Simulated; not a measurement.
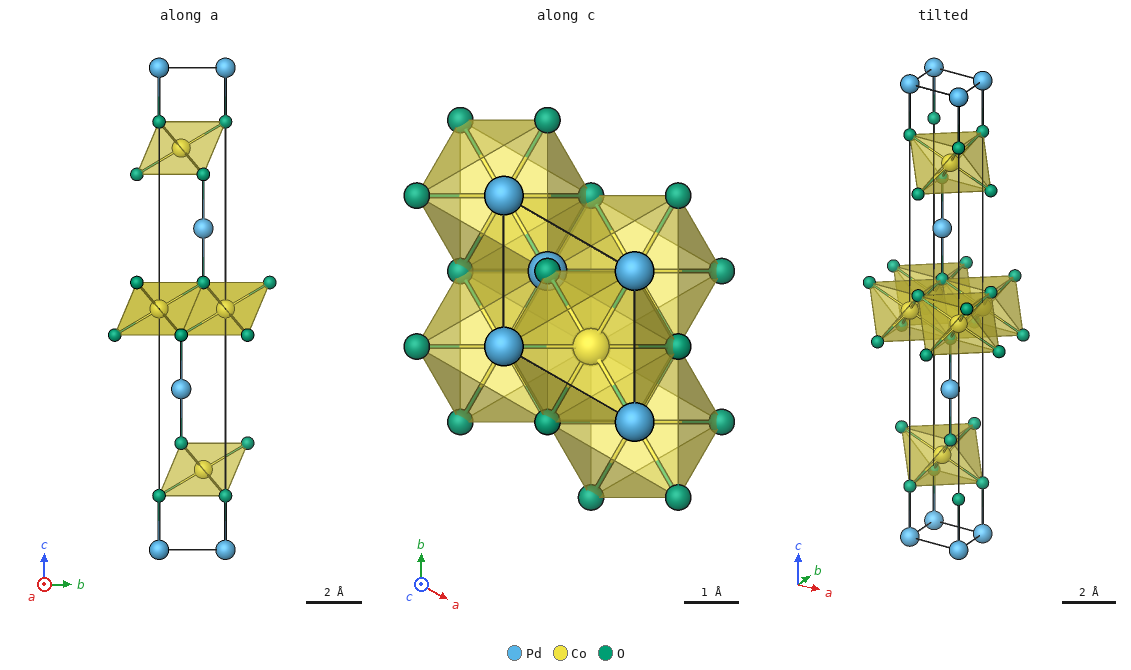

This polyhedral model is shown along the a axis, along the c axis and slightly off an axis. One conventional unit cell is framed, with atoms on its boundary repeated. Some neighbours outside the box are added. Cell: a = 2.841 Å, b = 2.841 Å, c = 17.853 Å, α = 90.00°, β = 90.00°, γ = 120.00°.

Give a description of the structure.

The solid is CoPdO2. Its lattice is rhombohedral (trigonal R), its space group R-3m (No. 166). The prototype is delafossite (3R) type. Counting shared atoms by their share gives 3 Co, 3 Pd, 6 O, or 12 atoms. The polyhedra are CoO6 octahedra; they share edges. The coordination shell of Pd holds two O in a linear arrangement at about 2.0 Å. Each Co has six O in a distorted octahedral arrangement at about 1.9 Å. O bonds to three Co and one Pd in a distorted tetrahedral arrangement (about 1.9 Å to Co, 2.0 Å to Pd). Some metal-metal contacts may not be counted. The bonds build a three-dimensional framework.

The geometry is that of a structure as deposited in the Crystallography Open Database, scaled to 99.6 % of the listed volume, without relaxation. A calculation with the program used it as input.

Timing: the run behind this (4 atoms in its input) took 46 s on one thread (processor not recorded). The program was a development build.
